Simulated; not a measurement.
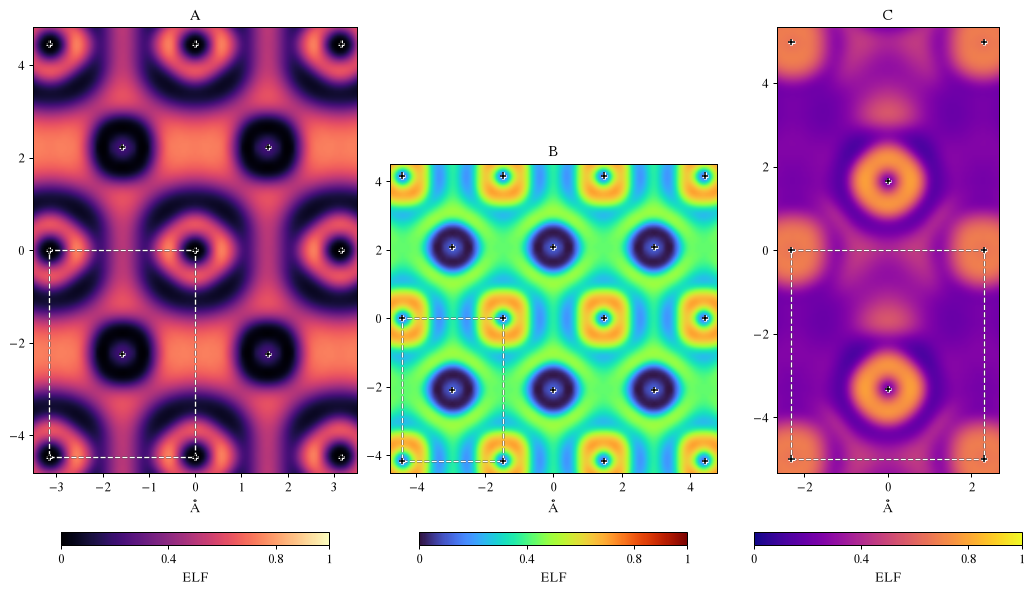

The ELF of 3 systems, each on a plane through atoms (crosses mark nuclei in the plane).

These are results of an electronic-structure code, Kohn-Sham DFT of a periodic cell, HSE06, built-in PAW, not measurements.

System 1: AlRu, the (110) plane of the conventional cell. Space group Pm-3m; computed pressure about 5 GPa in this cell.

```
Ru Al
1.0
     2.95117    0.00000    0.00000
     0.00000    2.95117    0.00000
     0.00000    0.00000    2.95117
Ru Al
1 1
Direct
  0.50000 0.50000 0.50000
  0.00000 0.00000 0.00000
```

System 2: MoPt, the (110) plane of the conventional cell. Space group P-6m2; a cell that goes back to a database of computed crystals (as listed there, or changed since), not necessarily the ambient phase; computed pressure about −23 GPa in this cell.

```
CELL_PARAMETERS angstrom
2.87681 0.00000 0.00000
-1.43841 2.49139 0.00000
0.00000 0.00000 4.61588
ATOMIC_POSITIONS crystal
Pt 0.33333 0.66667 0.50000
Mo 0.66667 0.33333 0.00000
```

System 3: TiAl, the (011̄) plane of the conventional cell. Space group Pm-3m; a cell that goes back to a database of computed crystals (as listed there, or changed since), not necessarily the ambient phase.

```
Ti Al
1.0
     3.15773    0.00000    0.00000
     0.00000    3.15773    0.00000
     0.00000    0.00000    3.15773
Ti Al
1 1
Direct
  0.00000 0.00000 0.00000
  0.50000 0.50000 0.50000
```

Match each panel to its system.

Panel A is system 3, TiAl: the plane holds Ti and Al. Ti–Al (2.73 Å): the ELF is about 0.25 at the midpoint (no localised pair shows between them). Panel B is system 1, AlRu: the plane holds Ru and Al. Al–Ru (2.56 Å): the ELF is about 0.35 at the midpoint. Panel C is system 2, MoPt: the plane holds Pt and Mo. Mo–Pt (2.84 Å): the ELF is about 0.35 at the midpoint.

Run times: 3 timed runs behind this (HSE06 single point; inputs of 2 atoms) took 9.7 to 24 s of wall time each, on one NVIDIA H100 GPU, with 2 threads of AMD EPYC 7R13 (Zen 3). The hosts were shared, and the program was a development build.
